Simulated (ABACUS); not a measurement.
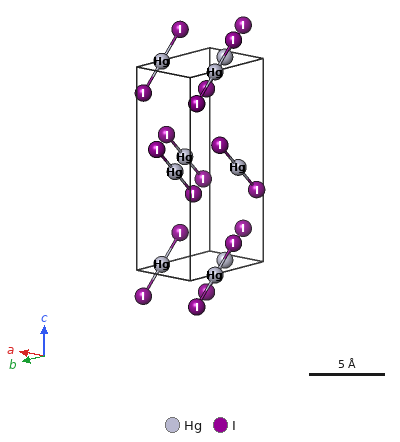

The input geometry (ball-and-stick view of the cell 2 times as large as that of the calculation, set on its symmetry axes, seen at an oblique angle). An atom can appear more than once, as a periodic image. Near neighbours in the periodic cell (some may lie outside the picture): Hg has 2 I at 2.63 Å; I has 1 Hg at 2.63 Å.

## Electronic-structure run of HgI2 (part 1 of 2)

HgI2 (6 atoms in the cell), computed with Kohn-Sham DFT of a periodic cell, r2SCAN, SG15 ONCV 1.2 PBE, no spin polarisation (ABACUS 3.10.1).

The structure derives from an entry of the Crystallography Open Database.

Input:
```
INPUT_PARAMETERS
suffix              HgI2
calculation         scf
basis_type          pw
pseudo_dir          ./
symmetry            1
dft_functional      MGGA_X_R2SCAN+MGGA_C_R2SCAN
ecutwfc             82
pseudo_rcut         7
nspin               1
nbands              71
ks_solver           dav
smearing_method     fd
smearing_sigma      0.00367493
scf_thr             1e-08
scf_nmax            100
mixing_type         broyden
mixing_beta         0.7
cal_force           1
cal_stress          1
mixing_tau          1
out_chg             1
kpar                4
```

File STRU:
```
ATOMIC_SPECIES
Hg 200.5920 Hg_ONCV_PBE-1.2.upf
I 126.9045 I_ONCV_PBE-1.2.upf

LATTICE_CONSTANT
1.8897261246

LATTICE_VECTORS
2.3668000000 -3.7041500000 0.0000000000
2.3668000000 3.7041500000 0.0000000000
0.0000000000 0.0000000000 13.9430000000

ATOMIC_POSITIONS
Direct

Hg
0.0
2
0.3414000000 0.6586000000 0.5039000000 1 1 1
0.6586000000 0.3414000000 0.0039000000 1 1 1

I
0.0
4
0.5931000000 0.4069000000 0.3711000000 1 1 1
0.4069000000 0.5931000000 0.8711000000 1 1 1
0.0894000000 0.9106000000 0.6368000000 1 1 1
0.9106000000 0.0894000000 0.1368000000 1 1 1
```

File KPT:
```
K_POINTS
0
Gamma
4 4 1 0 0 0
```

Machine: 4 threads of Intel Xeon (Sapphire Rapids), 32 GiB of memory available, shared host.

Command:
```bash
OMP_NUM_THREADS=1 mpirun -np 4 abacus > log
```

What the program printed:
```
ABACUS v3.10.1

               Atomic-orbital Based Ab-initio Computation at UStc

 ------------------------------------------------------------------------------------

 READING GENERAL INFORMATION
                           global_out_dir = OUT.HgI2/
                           global_in_card = INPUT
                               pseudo_dir = ./
                              orbital_dir =
                                    DSIZE = 4
                                    GSIZE = 1

 READING UNITCELL INFORMATION
                                    ntype = 2
                  lattice constant (Bohr) = 1.88973
              lattice constant (Angstrom) = 1

 READING ATOM TYPE 1
                               atom label = Hg
                      L=0, number of zeta = 1
                      L=1, number of zeta = 1
                      L=2, number of zeta = 1
             number of atom for this type = 2

 READING ATOM TYPE 2
                               atom label = I
                      L=0, number of zeta = 1
                      L=1, number of zeta = 1
                      L=2, number of zeta = 1
             number of atom for this type = 4

                        TOTAL ATOM NUMBER = 6
DIRECT COORDINATES
    atom                   x                   y                   z     mag                  vx                  vy                  vz
taud_Hg1            0.3414000000        0.6586000000        0.5039000000  0.0000        0.0000000000        0.0000000000        0.0000000000
taud_Hg2            0.6586000000        0.3414000000        0.0039000000  0.0000        0.0000000000        0.0000000000        0.0000000000
taud_I1            0.5931000000        0.4069000000        0.3711000000  0.0000        0.0000000000        0.0000000000        0.0000000000
taud_I2            0.4069000000        0.5931000000        0.8711000000  0.0000        0.0000000000        0.0000000000        0.0000000000
taud_I3            0.0894000000        0.9106000000        0.6368000000  0.0000        0.0000000000        0.0000000000        0.0000000000
taud_I4            0.9106000000        0.0894000000        0.1368000000  0.0000        0.0000000000        0.0000000000        0.0000000000

                          Volume (Bohr^3) = 1649.81
                             Volume (A^3) = 244.476

 Lattice vectors: (Cartesian coordinate: in unit of a_0)
              +2.3668            -3.70415                  +0
              +2.3668            +3.70415                  +0
                   +0                  +0             +13.943
 Reciprocal vectors: (Cartesian coordinate: in unit of 2 pi/a_0)
            +0.211256           -0.134984                  +0
            +0.211256           +0.134984                  -0
                   -0                  -0          +0.0717206
 The esolver type has been set to : ksdft_pw

                PAO radial cut off (Bohr) = 7

 Read in pseudopotential file is Hg_ONCV_PBE-1.2.upf
                     pseudopotential type = NC
          exchange-correlation functional = PBE
                 nonlocal core correction = 0
                        valence electrons = 20
                                     lmax = 3
                           number of zeta = 0
                     number of projectors = 8
                           L of projector = 0
                           L of projector = 0
                           L of projector = 1
                           L of projector = 1
                           L of projector = 2
                           L of projector = 2
                           L of projector = 3
                           L of projector = 3
 XC functional updated to : MGGA_X_R2SCAN+MGGA_C_R2SCAN
          exchange-correlation functional = MGGA_X_R2SCAN+MGGA_C_R2SCAN
                PAO radial cut off (Bohr) = 7

 Read in pseudopotential file is I_ONCV_PBE-1.2.upf
                     pseudopotential type = NC
          exchange-correlation functional = PBE
                 nonlocal core correction = 0
                        valence electrons = 17
                                     lmax = 2
                           number of zeta = 0
                     number of projectors = 6
                           L of projector = 0
                           L of projector = 0
                           L of projector = 1
                           L of projector = 1
                           L of projector = 2
                           L of projector = 2
 XC functional updated to : MGGA_X_R2SCAN+MGGA_C_R2SCAN
          exchange-correlation functional = MGGA_X_R2SCAN+MGGA_C_R2SCAN
     initial pseudo atomic orbital number = 0

 SETUP THE ELECTRONS NUMBER
            electron number of element Hg = 20
      total electron number of element Hg = 40
             electron number of element I = 17
       total electron number of element I = 68
            AUTOSET number of electrons:  = 108
                           occupied bands = 54
                                   NBANDS = 71
                                   NLOCAL = 54

%%%%%%%%%%%%%%%%%%%%%%%%%%%%%%%%%%%%%%%%%%%%%%%%%%%%%%%%%%%%%%%%%%%%%%%%%%%%%%%%%%%%%%%%%%%%%%%%%%%%%%%%%%
 Warning: the number of valence electrons in pseudopotential > 12 for Hg: [Xe] 4f14 5d10 6s2
 Warning: the number of valence electrons in pseudopotential > 7 for I: [Kr] 4d10 5s2 5p5
 Pseudopotentials with additional electrons can yield (more) accurate outcomes, but may be less efficient.
 If you're confident that your chosen pseudopotential is appropriate, you can safely ignore this warning.
%%%%%%%%%%%%%%%%%%%%%%%%%%%%%%%%%%%%%%%%%%%%%%%%%%%%%%%%%%%%%%%%%%%%%%%%%%%%%%%%%%%%%%%%%%%%%%%%%%%%%%%%%%

 SETUP THE PLANE WAVE BASIS
 energy cutoff for charge/potential (unit:Ry) = 328
            fft grid for charge/potential = [ 48, 48, 160 ]
                        fft grid division = [ 1, 1, 1 ]
        big fft grid for charge/potential = [ 48, 48, 160 ]
                                     nbxx = 368640
                                     nrxx = 368640

 SETUP PLANE WAVES FOR CHARGE/POTENTIAL
                    number of plane waves = 165423
                         number of sticks = 1625

 PARALLEL PW FOR CHARGE/POTENTIAL
     PROC   COLUMNS(POT)             PW
        1           1625         165423
 --------------- sum -------------------
        1           1625         165423
                            number of |g| = 21893
                                  max |g| = 29.6677
                                  min |g| = 0

----------- Double Check Mixing Parameters Begin ------------
mixing_type: broyden
mixing_beta: 0.7
mixing_gg0: 1
mixing_gg0_min: 0.1
mixing_ndim: 8
----------- Double Check Mixing Parameters End ------------

 LATTICE VECTORS: (CARTESIAN COORDINATE: IN UNIT OF A0)
              +2.3668            -3.70415                  +0
              +2.3668            +3.70415                  +0
                   +0                  +0             +13.943
                       right hand lattice = 1
                                   NORM_A = 4.39573
                                   NORM_B = 4.39573
                                   NORM_C = 13.943
                           ALPHA (DEGREE) = 90
                           BETA  (DEGREE) = 90
                           GAMMA (DEGREE) = 114.846

 The lattice vectors have been changed (STRU_SIMPLE.cif)

(for optimal symmetric configuration:)
                             BRAVAIS TYPE = 11
                     BRAVAIS LATTICE NAME = 11. Orthorhombic C (base-centered)
                                    ibrav = 11
                                    IBRAV = 11
                                  BRAVAIS = BASE CENTERED ORTHORHOMBIC CELL
                       LATTICE CONSTANT A = 4.7336
                                B/A RATIO = 1.56505
                                C/A RATIO = 2.94554
Original cell was already a primitive cell.
                        ROTATION MATRICES = 8
              PURE POINT GROUP OPERATIONS = 2
                   SPACE GROUP OPERATIONS = 4
                                       C2 = 0
                                       C3 = 0
                                       C4 = 0
                                       C6 = 0
                                       S1 = 1
                                       S3 = 0
                                       S4 = 0
                                       S6 = 0
                              POINT GROUP = C_1h
                                       C2 = 1
                                       C3 = 0
                                       C4 = 0
                                       C6 = 0
                                       S1 = 2
                                       S3 = 0
                                       S4 = 0
                                       S6 = 0
               POINT GROUP IN SPACE GROUP = C_2v

 SETUP K-POINTS
                                    nspin = 1
                   Input type of k points = Monkhorst-Pack(Gamma)
                                   nkstot = 16
                       right hand lattice = 1
(for reciprocal lattice: )
                             BRAVAIS TYPE = 11
                     BRAVAIS LATTICE NAME = 11. Orthorhombic C (base-centered)
                                    ibrav = 11
                       right hand lattice = 1
(for k-lattice: )
                             BRAVAIS TYPE = 11
                     BRAVAIS LATTICE NAME = 11. Orthorhombic C (base-centered)
                                    ibrav = 11
                       right hand lattice = 1
                        ROTATION MATRICES = 8
                               nkstot_ibz = 7
K-POINTS REDUCTION ACCORDING TO SYMMETRY
     IBZ    DIRECT_X    DIRECT_Y    DIRECT_Z  WEIGHT  ibz2bz
       1  0.00000000  0.00000000  0.00000000  0.0625       0
       2  0.25000000  0.00000000  0.00000000  0.2500       1
       3  0.50000000  0.00000000  0.00000000  0.1250       2
       4  0.25000000  0.25000000  0.00000000  0.1250       5
       5  0.50000000  0.25000000  0.00000000  0.2500       6
       6 -0.25000000  0.25000000  0.00000000  0.1250       7
       7  0.50000000  0.50000000  0.00000000  0.0625      10

                               nkstot now = 7
[... K-POINTS DIRECT COORDINATES: 7 rows ...]

           k-point number in this process = 2
       minimum distributed K point number = 1
[... stars of the k points ...]

[... K-POINTS CARTESIAN COORDINATES: 2 rows ...]

[... K-POINTS DIRECT COORDINATES: 2 rows ...]

 SETUP PLANE WAVES FOR WAVE FUNCTIONS
     energy cutoff for wavefunc (unit:Ry) = 82
              fft grid for wave functions = [ 48, 48, 160 ]
                    number of plane waves = 22193
                         number of sticks = 437

 PARALLEL PW FOR WAVE FUNCTIONS
     PROC   COLUMNS(POT)             PW
        1            437          22193
 --------------- sum -------------------
        1            437          22193

 SETUP NONLOCAL PSEUDOPOTENTIALS IN PLANE WAVE BASIS
 Hg non-local projectors:
 projector 1 L=0
 projector 2 L=0
 projector 3 L=1
 projector 4 L=1
 projector 5 L=2
 projector 6 L=2
 projector 7 L=3
 projector 8 L=3
 I non-local projectors:
 projector 1 L=0
 projector 2 L=0
 projector 3 L=1
 projector 4 L=1
 projector 5 L=2
 projector 6 L=2
      TOTAL NUMBER OF NONLOCAL PROJECTORS = 136

 Init Non-Local PseudoPotential table :
 Init Non-Local-Pseudopotential done.

                                     npwx = 20650

 -------------------------------------------
 SELF-CONSISTENT
 -------------------------------------------

                                 init_chg = atomic

 PW ALGORITHM --------------- ION=   1  ELEC=   1--------------------------------

 Notice: Threshold on eigenvalues was too large.
 hsover_error=1.08 > DRHO=0.337654
 Origin diag ethr = 0.01
 New diag ethr = 0.000312643

 Density error is 0.315832260773
                          Error Threshold = 0.000312642901139
----------------------------------------------------------
     Energy           Rydberg                 eV
```

Cost: the r2SCAN band structure behind this (6 atoms in its input) took 3.4 min on 4 MPI ranks of Intel Xeon Platinum 8488C (Sapphire Rapids). The machine was shared with other jobs, which can slow a run.
